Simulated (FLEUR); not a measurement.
**Energy of AlN along an even scaling of the cell**

System: AlN (4 atoms in the cell).
Method: Kohn-Sham DFT of a periodic cell, PBEsol, all-electron, no spin polarisation (FLEUR MaX-R8.1 (later development tree)).

The 7 runs differ only in the geometry, by an even scaling of the cell at fixed fractional positions. The structure derives from an entry of the Crystallography Open Database.

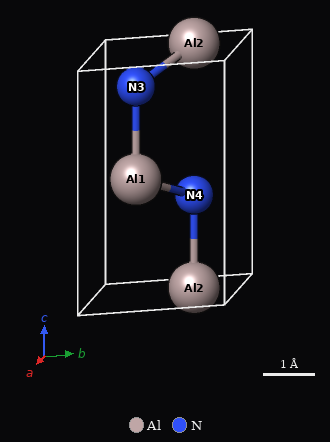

Figure 1. The structure of run 4 (ball-and-stick view of the cell of the calculation, seen slightly off an axis; atoms are numbered from 1 in the order of the input). An atom can appear more than once, as a periodic image.

**Input of run 4**
```
<?xml version="1.0" encoding="UTF-8" standalone="no"?>
<fleurInput fleurInputVersion="0.39">
   <comment>
      AlN                                                                                                 
   </comment>
   <calculationSetup>
      <cutoffs Kmax="5.7" Gmax="17.7" GmaxXC="17.7" numbands="0"/>
      <scfLoop itmax="60" minDistance="0.00001" maxIterBroyd="15" imix="Anderson" alpha="0.05" precondParam="0.0" spinf="2.0" sdNocoIR="T"/>
      <coreElectrons ctail="T" frcor="F" kcrel="0" coretail_lmax="0"/>
      <xcFunctional name="PBEs" relativisticCorrections="F"/>
      <magnetism jspins="1"/>
      <soc l_soc="F" theta="0.0" phi="0.0" spav="F"/>
      <expertModes spex="0" secvar="F"/>
      <geometryOptimization l_f="F" forcealpha="1.0" forcemix="BFGS" epsdisp="0.00001" epsforce="0.00001"/>
      <ldaU l_linMix="F" mixParam="0.05" spinf="1.0"/>
   </calculationSetup>
   <cell>
      <bzIntegration valenceElectrons="32.0" mode="hist" fermiSmearingEnergy="0.00183747">
         <kPointListSelection listName="default-1"/>
         <!-- k-points included here -->
         <xi:include xmlns:xi="http://www.w3.org/2001/XInclude" href="kpts.xml"> </xi:include>
      </bzIntegration>
      <!-- symmetry operations included here -->
      <xi:include xmlns:xi="http://www.w3.org/2001/XInclude" href="sym.xml"> </xi:include>
      <bulkLattice scale="1.0">
         <bravaisMatrix>
            <row-1>    5.8827174258797994     0.0000000000000000     0.0000000000000000</row-1>
            <row-2>   -2.9413587129398997     5.0945827341332919     0.0000000000000000</row-2>
            <row-3>    0.0000000000000000     0.0000000000000000     9.4127258266325988</row-3>
         </bravaisMatrix>
      </bulkLattice>
   </cell>
   <atomSpecies>
      <species name="Aluminum (Al)" element="Al" atomicNumber="13">
         <mtSphere radius="1.72" gridPoints="585" logIncrement="0.019"/>
         <atomicCutoffs lmax="8" lnonsphr="8"/>
         <electronConfig flipSpins="F">
            <coreConfig>(1s1/2)</coreConfig>
            <valenceConfig>(2s1/2) (2p1/2) (2p3/2) (3s1/2) (3p1/2) (3p3/2)</valenceConfig>
            <stateOccupation state="(3p1/2)" spinUp="0.166667" spinDown="0.166667"/>
            <stateOccupation state="(3p3/2)" spinUp="0.333333" spinDown="0.333333"/>
         </electronConfig>
         <energyParameters s="3" p="3" d="3" f="4"/>
         <lo type="SCLO" l="0" n="2" eDeriv="0"/>
         <lo type="SCLO" l="1" n="2" eDeriv="0"/>
         <lo type="SCLO" l="2" n="3" eDeriv="2"/>
         <lo type="SCLO" l="3" n="4" eDeriv="2"/>
      </species>
      <species name="Nitrogen (N)" element="N" atomicNumber="7">
         <mtSphere radius="1.49" gridPoints="509" logIncrement="0.021"/>
         <atomicCutoffs lmax="8" lnonsphr="8"/>
         <electronConfig flipSpins="F">
            <coreConfig>(1s1/2)</coreConfig>
            <valenceConfig>(2s1/2) (2p1/2) (2p3/2)</valenceConfig>
            <stateOccupation state="(2p1/2)" spinUp="0.500000" spinDown="0.500000"/>
            <stateOccupation state="(2p3/2)" spinUp="1.000000" spinDown="1.000000"/>
         </electronConfig>
         <energyParameters s="2" p="2" d="3" f="4"/>
         <lo type="SCLO" l="0" n="2" eDeriv="2"/>
         <lo type="SCLO" l="1" n="2" eDeriv="2"/>
         <lo type="SCLO" l="2" n="3" eDeriv="2"/>
      </species>
   </atomSpecies>
   <atomGroups>
      <atomGroup species="Aluminum (Al)">
         <relPos label="                   1">-1.000/3.000 1.000/3.000 1.000/2.000</relPos>
         <relPos label="                   2">1.000/3.000 -1.000/3.000 .0000000000</relPos>
         <force calculate="T" relaxXYZ="TTT"/>
      </atomGroup>
      <atomGroup species="Nitrogen (N)">
         <relPos label="                   3">-1.000/3.000 1.000/3.000 -3.000/25.000</relPos>
         <relPos label="                   4">1.000/3.000 -1.000/3.000 .3800000000</relPos>
         <force calculate="T" relaxXYZ="TTT"/>
      </atomGroup>
   </atomGroups>
   <output dos="F" band="F" slice="F">
      <checks vchk="F" cdinf="F"/>
      <bandDOS minEnergy="-.5*Htr" maxEnergy="0.5*Htr" sigma="0.015" storeEVData="T"/>
      <vacuumDOS vacdos="F" integ="F" star="F" nstars="0" locx1="0.0" locy1="0.0" locx2="0.0" locy2="0.0" nstm="0" tworkf="0.0"/>
      <unfoldingBand unfoldBand="F" supercellX="1" supercellY="1" supercellZ="1"/>
      <plotting iplot="0" polar="F">
         <plot TwoD="T" vec1="  1.0  0.0  0.0" vec2="  0.0  1.0  0.0" vec3="  0.0  0.0  1.0" zero="  0.0  0.0  0.0" file="plot"/>
      </plotting>
      <chargeDensitySlicing numkpt="0" minEigenval="0.0" maxEigenval="0.0" nnne="0" pallst="F"/>
      <specialOutput eonly="F"/>
      <moessbauerParams electricFieldGradient="T" isomerShift="T" coreHyperfine="T" valenceHyperfine="T"/>
      <magneticCircularDichroism mcd="F" energyLo="-10.0" energyUp="0.0"/>
   </output>
  <!-- We include the file relax.xml here to enable relaxations (see documentation) -->
  <xi:include xmlns:xi="http://www.w3.org/2001/XInclude" href="relax.xml"> <xi:fallback/> </xi:include>
</fleurInput>
```

Command:
```bash
inpgen -f crystal.txt -profile fastHighL; mpirun -n 4 fleur_MPI -pe_per_kpt 1
```

Lattice vectors (Å) and fractional positions of run 4:
```
   3.113000    0.000000    0.000000
  -1.556500    2.695937    0.000000
   0.000000    0.000000    4.981000
Al  0.666667  0.333333  0.500000
Al  0.333333  0.666667  0.000000
N   0.666667  0.333333  0.880000
N   0.333333  0.666667  0.380000
```

Run 6 has the same physical settings and fractional positions; its lattice vectors (Å) are:
```
   3.153965    0.000000    0.000000
  -1.576983    2.731414    0.000000
   0.000000    0.000000    5.046547
```

**Results, with one run withheld**

| run | volume per atom (Å³) | free energy per atom, from the lowest run given (meV) | gap on the mesh (eV) |
| --- | --- | --- | --- |
| 1 | 9.824 | 26.58 | 4.69 |
| 2 | 10.033 | 11.52 | 4.50 |
| 3 | 10.242 | 2.86 | 4.32 |
| 4 | 10.451 | 0.00 | 4.14 |
| 5 | 10.660 | 2.39 | 3.97 |
| 6 | 10.869 | ? | ? |
| 7 | 11.078 | 21.05 | 3.65 |

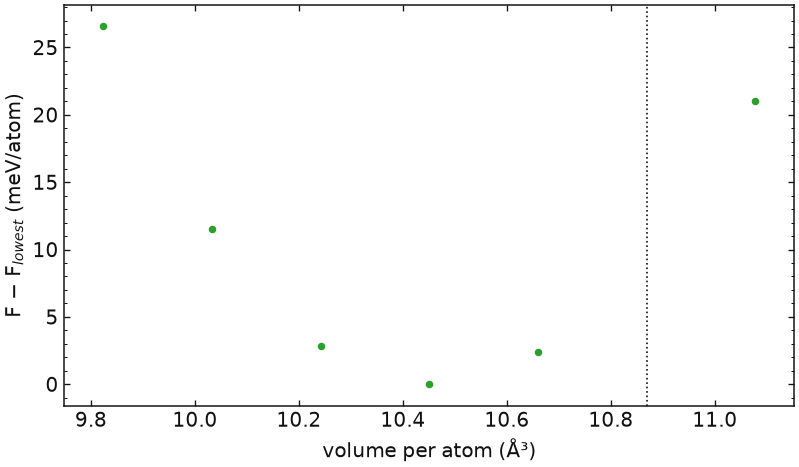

Figure 2. Free energy per atom of the runs given; the dotted line marks run 6.

What should run 6 give?

A cubic polynomial in V^(−2/3) (the Birch–Murnaghan form), fitted to the 6 runs given, misses them by under 0.01 meV per atom. With x = V^(−2/3) − 0.21032 Å⁻², it reads F = 0.48012 + 808.67 x + 3.3702e+05 x² − 95829 x³ (meV per atom). At run 6 it gives 9.56 meV per atom, and the run itself gives 9.56. The fit has its minimum at 10.457 Å³ per atom, where V d²F/dV² gives 201 GPa. Cell shape and fractional positions are held, so this is the stiffness under even scaling; the relaxed bulk modulus wasn't computed. The gap on the mesh goes, without turning, from 4.69 eV in run 1 to 3.65 eV in run 7; run 6 has 3.81 eV. These are gaps of this functional on this mesh, which can miss the band edges; they aren't the measured gap.

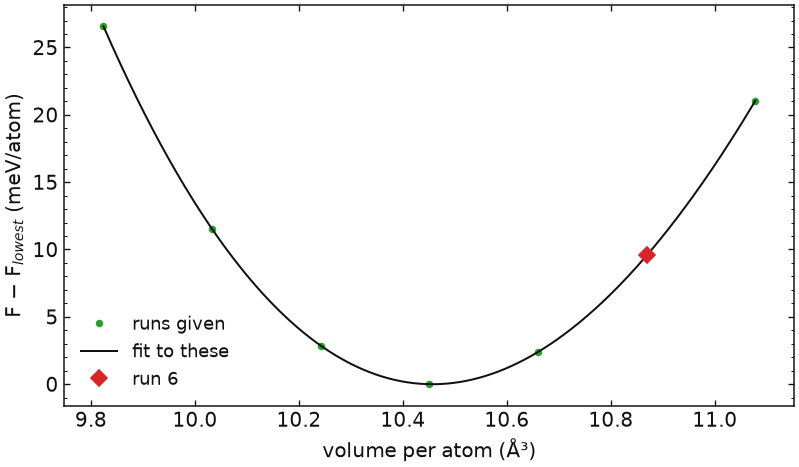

Figure 3. The fit and the withheld run.

**Output (run 6)**
```
Welcome to FLEUR        (www.flapw.de)
      MaX-Release 8.1          (www.max-centre.eu)

 ========== k-point set info ==========
 Selected k-point list: default-1
 k-point list type: mesh
 10 x 10 x 6
 Number of k points: 56

 ------------Calculation Setup---------------------------
 Number of MPI-tasks      :            4
 Number of PE/node        :            4
 Number of OMP-threads    :            1
 Using exactly            1  PE per kpt
 Using exactly            1  PE per kpt
 k-points in parallel     :            4
 pe's per k-point         :            1
 No of k-point loops      :           14
 Using exactly            1  PE per kpt
 Using exactly            1  PE per kpt
 Eigenvalue solver        :       lapack
 Number of basis functions:         1054
 Approximate size of matrices (H+S) per k-point:         0.033 GB
 --------------------------------------------------------

 Iteration:     1   Distance:      26.07252584 me/bohr^3

 Iteration:     2   Distance:      22.53154979 me/bohr^3

 Iteration:     3   Distance:       7.82071205 me/bohr^3

 Iteration:     4   Distance:       4.59238760 me/bohr^3

 Iteration:     5   Distance:       0.64732596 me/bohr^3

 Iteration:     6   Distance:       0.68956830 me/bohr^3

 Iteration:     7   Distance:       0.15638665 me/bohr^3

 Iteration:     8   Distance:       0.12247708 me/bohr^3

 Iteration:     9   Distance:       0.02161698 me/bohr^3

 Iteration:    10   Distance:       0.00137834 me/bohr^3

 Iteration:    11   Distance:       0.00096832 me/bohr^3

 Iteration:    12   Distance:       0.00024536 me/bohr^3

 Iteration:    13   Distance:       0.00017519 me/bohr^3

 Iteration:    14   Distance:       0.00001020 me/bohr^3

 Iteration:    15   Distance:       0.00000187 me/bohr^3

 ********************************************************************
 Run finished successfully
 Stop message:
   all done
 ********************************************************************
```

Wall time of the runs with 4 atoms in the input: PBEsol equation of state (6 runs), 2.7 to 3.3 min each; PBEsol single point, 3.1 min. They ran on 4 MPI ranks of Arm Neoverse V2. This isn't a like-for-like benchmark. The hosts were shared, so the times are rough.
